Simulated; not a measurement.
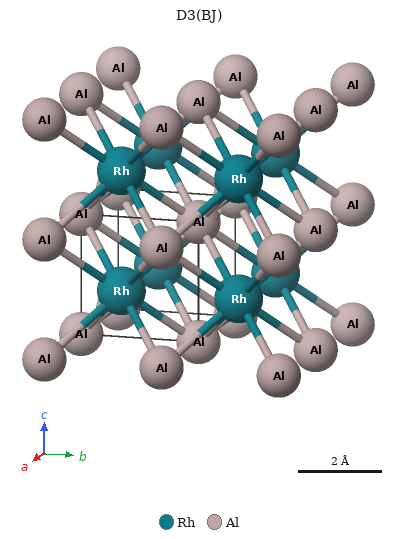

A crystal of AlRh (set up in Pm-3m), relaxed (cell and atoms) with several dispersion corrections. The picture shows the result with D3(BJ). A ball-and-stick model of the cell of the calculation, repeated 2 × 2 × 2 with one cell outlined, seen slightly off an axis.

Computed with an electronic-structure code: PBE, built-in PAW. Settings: plane-wave cutoff 420 eV; k-point mesh 9 × 9 × 9; occupations fermi-dirac; smearing width 0.05 eV; no spin polarisation; cell and atoms relaxed; force threshold 0.01 eV/Å.

```csv
dispersion correction,volume (Å³/atom),a (Å)
D3(BJ),13.071,2.968
none,13.511,3.001
D4,13.052,2.966
D3(BJ)-ATM,?,?
```

Q: One row is withheld. What does the calculation give there?

A: With D3(BJ)-ATM the volume falls between D3(BJ) (13.071) and none (13.511). The calculation gives 13.158 Å³/atom (a = 2.974 Å). In order of volume: D4 < D3(BJ) < D3(BJ)-ATM < none; the spread is 3.5 %.

Whether another phase lies lower wasn't checked.

Cost: 4 timed runs behind this (inputs of 2 atoms) took 2 to 2.6 s of wall time each, on 2 threads of Arm Neoverse V2. Among them: PBE+D3(BJ) cell relaxation, 2 s; PBE+D4 cell relaxation, 2.5 s. Each time covers all that its run computed. The hosts were shared, so the times are rough. The program was a development build.
